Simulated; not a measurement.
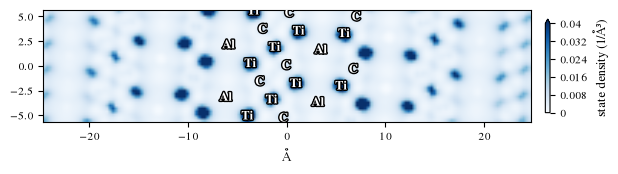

Figure 1: Ti₅Al₂C₃. Density of the Kohn–Sham states from 0.0 to +1.2 eV about the Fermi level (the empty states just over the Fermi level), scaled to one electron a cell: a map on the (111) plane of the conventional cell.

Space group R-3m. The cell comes from a database of computed structures, not from a measurement.

The calculation used DFT PBE, scalar-relativistic, plane waves, PAW.

Core electrons are frozen (PAW), so the fields are smoothed inside the atomic spheres.

**Which atoms and orbitals make up these states?**

Projected on a minimal set of atomic orbitals (Löwdin), they are Ti 3d (90 %).
In space (atomic cells sized by Bader volumes) the density divides as Ti about 70 %, Al about 15 % and C about 15 %.

Run times: of two timed runs behind this (inputs of 10 atoms), the shorter took 13 s of wall time and the longer 44 s, on 2 threads of AMD EPYC 9R45 (Zen 5). The hosts were shared with other jobs. The program was a development build.
